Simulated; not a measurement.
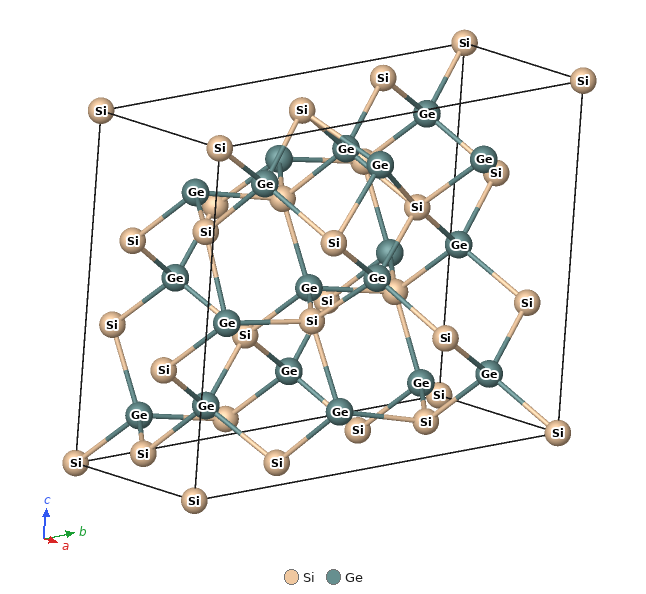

Figure: ball-and-stick view slightly off an axis. The box is the simulation cell; atoms on or close to its faces, edges and corners are drawn wherever they repeat. Cell: a = 9.435 Å, b = 9.435 Å, c = 9.435 Å, α = 77.64°, β = 77.64°, γ = 77.64°.

Summary of the structure:

- Its composition is Si18Ge19.
- The cell comprises 1 formula unit: 18 Si, 19 Ge.
- The bonds build a three-dimensional framework.

Starting structure: a structure listed in the Materials Project, repeated into a supercell with a point defect put in. The atoms were relaxed in a fixed cell with the program, DFT PBE, scalar-relativistic, plane waves, PAW.

Cost: the PBE relaxation behind this (37 atoms in its input) took 6 min of wall time on 4 threads of Arm Neoverse V2, with a peak memory of 3 GiB. The host was shared with other jobs. The program was a development build.
